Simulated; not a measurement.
Single-point calculation of MgCdTe₂

MgCdTe₂ (R3m, 4 atoms in the cell), computed with DFT PBE, scalar-relativistic, plane waves, PAW, no spin polarisation.

The structure derives from a Materials Project entry. Figures and captions count atoms from 1; the log counts them from 0 in places.

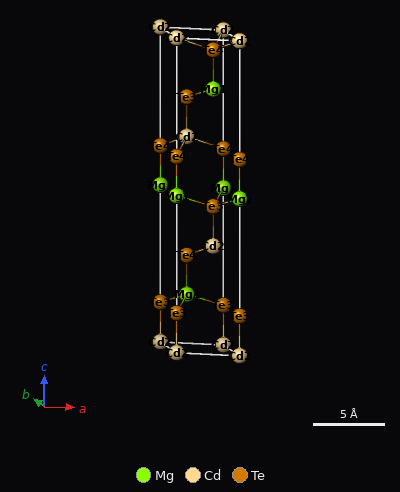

Figure 1. The structure (ball-and-stick view of the cell 3 times as large as that of the calculation, set on its symmetry axes, seen slightly off an axis; atoms are numbered from 1 in the order of the input).

### Input
```yaml
crystal:
  lattice:
    - [2.3055946657, 1.3311357009, 7.5066054344]
    - [-2.3055946657, 1.3311357009, 7.5066054344]
    - [0.0, -2.6622714018, 7.5066054344]
  atoms:
    - { symbol: Mg, position: [0.50081953, 0.50081953, 0.50081953] }
    - { symbol: Cd, position: [0.99949419, 0.99949419, 0.99949419] }
    - { symbol: Te, position: [0.87339102, 0.87339102, 0.87339102] }
    - { symbol: Te, position: [0.37629626, 0.37629626, 0.37629626] }
basis:
  ecutwfc: 500
  fft_grid_basis: typed
kpoints:
  mp_grid: { grid: [9, 9, 9] }
hamiltonian:
  xc: pbe
scf:
  occupations: { method: gaussian, width: 0.05 }
output:
  forces: true
  stress: true
  eigenvalues: true
  bader: true
  write_density: true
  volumetric_format: npy
  elf: true
```

Launched with:
```bash
dft run input.yaml --threads 1 --pin off --max-ram 2560MiB --backend cpu --events-out ev --progress --plain --runs-dir out
```

### Log
```
Engine: dft, x86_64-unknown-linux-gnu
Pseudopotentials: kind: paw
Pseudopotential: Mg, paw, valence charge 10, recommended cutoff 420 eV (normal), Mg.paw
Pseudopotential: Cd, paw, valence charge 20, recommended cutoff 420 eV (normal), Cd.paw
Pseudopotential: Te, paw, valence charge 16, recommended cutoff 420 eV (normal), Te.paw
Functional definition: PBE
  parameter kappa = 0.804
  parameter beta = 0.06672455060314922
  exchange = pbe_x(kappa = kappa, mu = beta*pi^2/3)
  correlation = pbe_c(beta = beta)
Crystal: 4 atoms, lattice volume = 138.229 Å³
Basis set: ecut = 500 eV, 3579 PW (Γ), exchange–correlation on 120×120×120 points (8 copies of the dense FFT grid, shifted against one another)
Bands: 38, of which v1, the nominal top of the filled ones, is band 31 counted from 1 (30 counted from 0)
Symmetry: 6 space group operations
Space group: R3m (ITA 160), of the structure as read, at distance tolerance 5.2e-5 Å
k-points: 85 of 729 (time reversal used)
Non-local potential: Mg, projectors of the file, l = 0: 3, l = 1: 2, l = 2: 1
Non-local potential: Cd, projectors of the file, l = 0: 3, l = 1: 2, l = 2: 2, l = 3: 1
Non-local potential: Te, projectors of the file, l = 0: 2, l = 1: 2, l = 2: 2, l = 3: 2
PAW form: soft (Blöchl's): semilocal exchange-correlation on the pseudo side does not see the compensation charge
PAW one-centre angular grid: Mg, 110 points (default); XC on 64 Gauss nodes
PAW one-centre angular grid: Cd, 590 points (default); XC on 64 Gauss nodes
PAW one-centre angular grid: Te, 590 points (default); XC on 64 Gauss nodes
Initial density: superposition of atomic densities (neutral atoms: chi_scale 0, normalization atom), corrected by the library's trained network
Initial wavefunctions: pseudopotential atomic-orbital guess
Functional: x = pbe(κ = 0.804, μ = 0.2195149727645171), c = pbe(β = 0.06672455060314922)
SCF iter   1: F=—  HF=-24140.850344 eV  |F-HF|=—  |Δ(HF+E_count)|=         —  Δρ=1.18e-3  dr2=5.39e-3  ethr=1.77e-3  ⟨swp⟩=8.2  Hψ=14263  notcnv=0  defer=6
preconditioner: auto → Resta (q_TF=auto, 2.387 Å⁻¹)  ε∞=3.4  [insulator: Δε(μ)=1.285 eV  Ē_g=10.302 eV  σ=0.050 eV  W_gap=1.00  n_scr=28 (ndim 8)  ℏωp=16.1 eV  f_vac=0.164  D(μ)=0.00/eV (n_scr^D=0)  ε∞_Penn≈3.4]
SCF iter   2: F=—  HF=-24140.849364 eV  |F-HF|=—  |Δ(HF+E_count)|=   9.80e-4  Δρ=6.68e-4  dr2=1.69e-3  ethr=8.69e-6  ⟨swp⟩=2.0  Hψ=5895  notcnv=0  defer=42
SCF iter   3: F=—  HF=-24140.849154 eV  |F-HF|=—  |Δ(HF+E_count)|=   2.10e-4  Δρ=2.61e-4  dr2=9.52e-5  ethr=2.73e-6  ⟨swp⟩=2.0  Hψ=4164  notcnv=0  defer=42
SCF iter   4: F=—  HF=-24140.849129 eV  |F-HF|=—  |Δ(HF+E_count)|=   2.48e-5  Δρ=1.01e-4  dr2=2.53e-5  ethr=1.54e-7  ⟨swp⟩=2.1  Hψ=4144  notcnv=0  defer=43
SCF iter   5: F=—  HF=-24140.849151 eV  |F-HF|=—  |Δ(HF+E_count)|=   2.18e-5  Δρ=4.32e-5  dr2=3.93e-6  ethr=4.08e-8  ⟨swp⟩=2.0  Hψ=4547  notcnv=0  defer=46
SCF iter   6: F=—  HF=-24140.849152 eV  |F-HF|=—  |Δ(HF+E_count)|=   1.26e-6  Δρ=1.70e-5  dr2=4.73e-7  ethr=6.34e-9  ⟨swp⟩=2.0  Hψ=5513  notcnv=0  defer=46
SCF iter   7: F=-24140.849153 eV  HF=-24140.849153 eV  |F-HF|=9.77e-8  |Δ(HF+E_count)|=   6.47e-7  Δρ=4.69e-6  dr2=4.66e-8  ethr=1.61e-10  ⟨swp⟩=10.3  Hψ=15716  notcnv=0
SCF 1 converged in 7 iterations: F = -24140.849153 eV  dr2 = 4.66e-8
  greatest PAW one-centre occupation: 1.000 electrons in one spin orbital (limit 2), on the Cd atom at site 1 (counted from 0), in its partial waves of l = 0
```

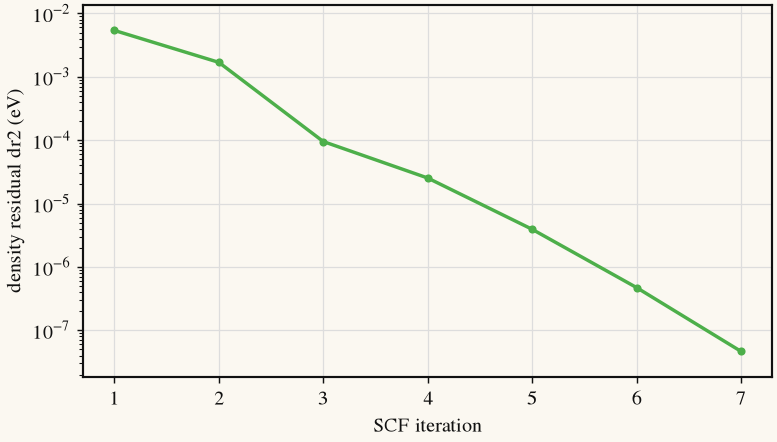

Figure 2. Convergence of the self-consistent field: density residual dr2 against the SCF iteration. The residual falls at every step.

```
SCF converged after 7 iterations
Free energy (F): -24140.849153 eV
Harris-Foulkes:  -24140.849153 eV  (|F-HF|=9.77e-8)
Internal energy: -24140.849153 eV  (E = F + TS)
E sigma→0 (E₀):  -24140.849153 eV
Fermi energy:    6.379621 eV
--- Per-component energies (eV) ---
  E_band       = -1482.397446
  E_kinetic    = 941.574633
  E_local      = -9057.908564  (includes V_loc(G=0)·N_el)
  E_nonlocal   = -491.001852
  E_hartree    = 4461.316504
  E_xc         = -453.987048
  E_vxc        = -466.896072  (∫ρ·V_xc dr)
  E_paw        = -13701.820814  (= ΣΔE_a)
  E_vpaw       = -1330.798051  (= ΣTr[D̂ρ^β])
  E_aug_tail   = -0.000070  (compensation charges beyond the density's cutoff)
  E_ewald      = -5839.021941
  E_smearing   = -0.000000  (= −TS)
  E_closure    = -0.000000  (closes the sum)
  Σ components = -24140.849153   (vs F -24140.849153, Δ=0.00e0)
--- Forces (eV/Å), atoms counted from 1 ---
  atom   1  Mg    -0.00000000    -0.00000000    -0.00273858
  atom   2  Cd    -0.00000000    -0.00000000     0.00188699
  atom   3  Te    -0.00000000    -0.00000000    -0.03731727
  atom   4  Te     0.00000000     0.00000000     0.03817654
  max |Σ_I F_I| component: 7.67e-6 eV/Å
--- Stress (GPa, compression-positive) ---
        0.821397       0.000000       0.000000
        0.000000       0.821397       0.000000
        0.000000       0.000000       0.817753
  P = ⅓ Tr σ = 0.8202 GPa (8.202 kbar)
--- Band table (eV; the first three rows and the last of 85) ---
  k-point 0: bands = ["-96.1115", "-69.7250", "-57.1721", "-57.1721", "-57.1717", "-36.4813", "-36.4788", "-36.4788", "-29.9343", "-29.9343", "-29.9055", "-29.9055", "-29.9022", "-29.8246", "-29.8111", "-29.8111", "-29.7873", "-29.7873", "-4.9403", "-4.4605", "-2.2010", "-2.2010", "-2.0028", "-2.0028", "-1.9453", "1.9286", "4.9708", "4.9708", "5.6446", "5.7234", "5.7234", "7.0345", "8.3186", "10.6782", "10.6782", "10.7101", "10.9914", "10.9914"]
  k-point 1: bands = ["-96.1115", "-69.7250", "-57.1721", "-57.1721", "-57.1717", "-36.4813", "-36.4788", "-36.4788", "-29.9343", "-29.9342", "-29.9055", "-29.9055", "-29.9021", "-29.8246", "-29.8111", "-29.8111", "-29.7873", "-29.7872", "-4.8956", "-4.4392", "-2.1917", "-2.1822", "-2.0103", "-2.0023", "-1.9266", "2.0013", "4.5466", "4.8976", "4.9757", "5.5543", "5.5784", "7.7258", "8.7801", "10.4302", "10.7081", "10.9090", "10.9275", "11.2682"]
  k-point 2: bands = ["-96.1115", "-69.7250", "-57.1721", "-57.1721", "-57.1717", "-36.4813", "-36.4789", "-36.4788", "-29.9343", "-29.9341", "-29.9055", "-29.9054", "-29.9021", "-29.8245", "-29.8112", "-29.8111", "-29.7873", "-29.7871", "-4.7775", "-4.3861", "-2.1693", "-2.1307", "-2.0210", "-1.9997", "-1.8776", "2.1746", "3.8029", "3.9356", "4.7309", "5.2493", "5.2529", "8.5403", "9.2924", "10.0954", "10.8297", "11.4341", "11.4456", "11.9893"]
  k-point 84: bands = ["-96.1115", "-69.7250", "-57.1721", "-57.1721", "-57.1717", "-36.4813", "-36.4788", "-36.4788", "-29.9343", "-29.9342", "-29.9055", "-29.9055", "-29.9021", "-29.8246", "-29.8111", "-29.8111", "-29.7873", "-29.7872", "-4.7512", "-4.5936", "-2.1919", "-2.1800", "-2.0320", "-2.0021", "-1.9917", "2.9687", "3.6602", "4.7086", "4.9522", "5.1983", "5.4904", "8.4300", "9.1134", "10.2706", "10.8572", "11.1499", "11.2979", "11.5434"]
--- Bader charges: 4 sites ---
  site symbol  charge [e]  shift [e]
     0     Mg      1.5359     0.0005
     1     Cd      0.5211     0.0007
     2     Te     -1.2807     0.0002
     3     Te     -0.7763     0.0005
  estimated error of the sums over rays = 3.1e-4 e
```

### Results in brief

```json
{"quantity": "outcome", "value": "converged"}
{"quantity": "space group (tolerance 0.01 Å)", "value": "R3m (160)"}
{"quantity": "electrons treated", "value": "62"}
{"quantity": "free energy", "value": "−24140.8492 eV"}
{"quantity": "Fermi energy", "value": "6.380 eV"}
{"quantity": "gap on the k-point mesh", "value": "1.31 eV"}
{"quantity": "pressure", "value": "0.82 GPa"}
{"quantity": "largest force (length of the vector)", "value": "0.038 eV/Å"}
{"quantity": "hardware", "value": "1 thread of Intel Xeon @ 2.90GHz (Ice Lake), 64 GiB of memory available, shared host"}
{"quantity": "wall time", "value": "70 s"}
{"quantity": "peak memory", "value": "0.79 GiB"}
```
